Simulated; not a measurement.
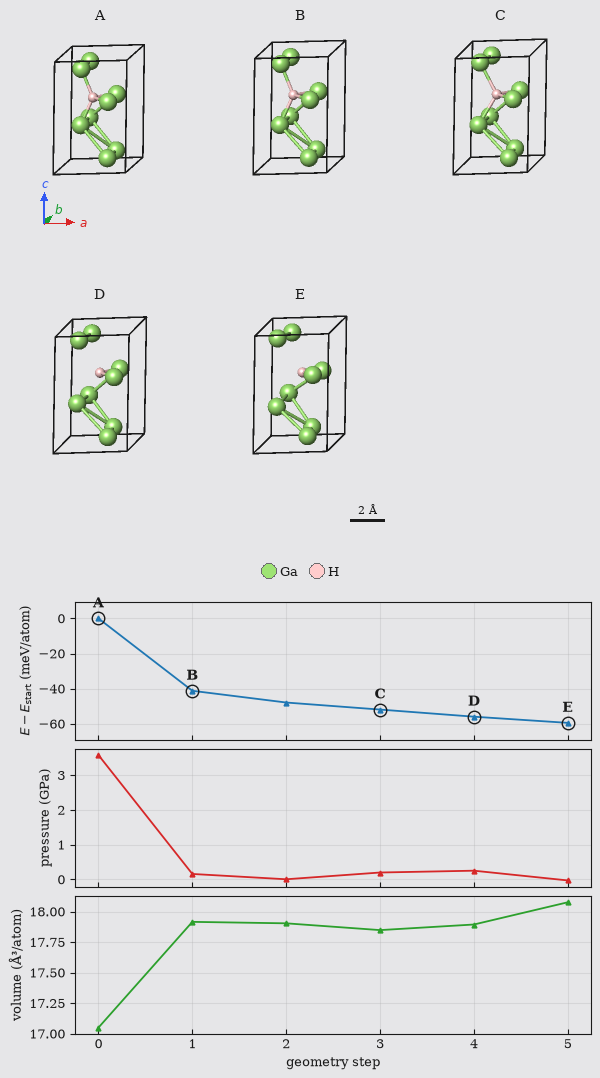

Frames of a relaxation of crystalline Ga8H (set up in P1) (coarse preliminary run), marked on the history of the run. The picture is a ball-and-stick view of the cell of the calculation, reduced to other axes, seen slightly off an axis. Lengths and directions refer to the drawn axes.

Case: 1 H put on empty site 2 of 4 host cells, relaxed.

Computed with DFT PBE, scalar-relativistic, plane waves, PAW. Settings: plane-wave cutoff 420 eV; k-point mesh 4 × 8 × 4; occupations gaussian; smearing width 0.1 eV; no spin polarisation; cell and atoms relaxed; force threshold 0.0325 eV/Å; at most 70 steps.

**What happens along the run?**

The run was cut off at its time limit before it had confirmed the relaxation, so the last structure need not be the relaxed one. Over 5 geometry steps the energy falls by 59.5 meV per atom. The largest force component goes from 0.98 to 0.087 eV/Å. The pressure goes from 3.58 to −0.03 GPa. The largest move relative to the cell is that of the H atom, 0.51 Å roughly along [3 −1 0]. By element the largest moves are H 0.51 Å, Ga 0.44 Å. The drawn cell changes as follows: a 4.311 → 4.402 Å (+2.1 %), b 5.655 → 5.648 Å (−0.1 %), c 6.678 → 6.967 Å (+4.3 %), α 86.1° → 83.8°, β 88.7° → 88.1°; the volume changes by +6.0 %. Some distances before and after: Ga–H 1.817 → 2.543 Å, Ga–H 1.817 → 2.489 Å, Ga–Ga 3.339 → 2.964 Å, Ga–Ga 2.828 → 2.590 Å. Among the angles between lasting bonds that change: Ga–Ga–Ga 74.7° → 97.4°, Ga–H–Ga 100.8° → 119.3°, Ga–Ga–H 118.3° → 102.3°. The space group stays P1 (No. 1). The run took 4 min on 2 threads of Arm Neoverse V2 (shared host), peak memory 0.75 GiB. From step 0 to 1: a Ga atom moves most (0.11 Å), volume +5.1 %, energy −41.2 meV per atom. From step 1 to 3: the H atom moves most (0.17 Å), volume −0.4 %, energy −10.7 meV per atom. From step 3 to 4: the H atom moves most (0.20 Å), volume +0.3 %, energy −4.1 meV per atom. From step 4 to 5: Ga atoms move most (0.21 Å), volume +1.0 %, energy −3.5 meV per atom.

```csv
step,"E − E(0), meV/atom","largest force component, eV/Å","pressure, GPa","volume, Å³/atom"
0,0.00,0.9818,3.58,17.050
1,-41.20,0.2416,0.16,17.916
2,-47.88,0.2007,0.01,17.904
3,-51.89,0.1368,0.20,17.849
4,-55.95,0.1142,0.25,17.895
5,-59.46,0.0874,-0.03,18.077
```
